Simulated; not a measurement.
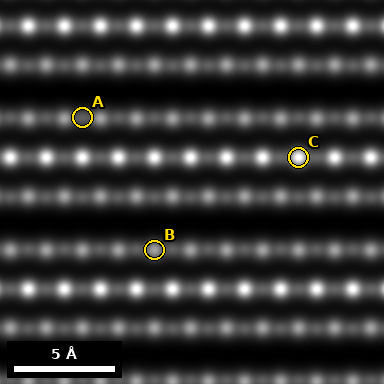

Integrated-DPC-like image of K$_{2}$NiF$_{4}$ (I4/mmm, No. 139) along [210]. Simulated as the projected potential of neutral atoms (B = 0.8 Å²) blurred by a 0.50 Å probe, the thin-sample limit of integrated differential phase contrast. Atomic positions: the input geometry of a calculation.

```cif
data_structure
_symmetry_space_group_name_H-M 'P 1'
_symmetry_Int_Tables_number 1
_cell_length_a 4.0060
_cell_length_b 4.0060
_cell_length_c 13.0760
_cell_angle_alpha 90.000
_cell_angle_beta 90.000
_cell_angle_gamma 90.000
_cell_volume 209.84
loop_
_atom_site_label
_atom_site_type_symbol
_atom_site_fract_x
_atom_site_fract_y
_atom_site_fract_z
_atom_site_occupancy
Ni1 Ni 0.00000 0.00000 0.00000 1
F1 F 0.00000 0.00000 0.15100 1
F2 F 0.50000 0.50000 0.34900 1
K1 K 0.00000 0.00000 0.35200 1
K2 K 0.50000 0.50000 0.14800 1
F3 F 0.50000 0.00000 0.00000 1
F4 F 0.00000 0.50000 0.00000 1
Ni2 Ni 0.50000 0.50000 0.50000 1
F5 F 0.50000 0.50000 0.65100 1
F6 F 0.00000 0.00000 0.84900 1
K3 K 0.50000 0.50000 0.85200 1
K4 K 0.00000 0.00000 0.64800 1
F7 F 0.00000 0.50000 0.50000 1
F8 F 0.50000 0.00000 0.50000 1
```

Which atoms make up the marked columns?

Answer. A: F (1 F per 8.96 Å along the beam; about 35 % of the brightest peak). B: K (1 K per 8.96 Å along the beam; about 60 % of the brightest peak). C: Ni + F (1 Ni and 1 F per 8.96 Å along the beam; the brightest kind). Brightness is counted from the darkest point of the image.

Cost: the run behind this (7 atoms in its input) needed 32 s of wall time on 2 threads (processor not recorded). The program was a development build.
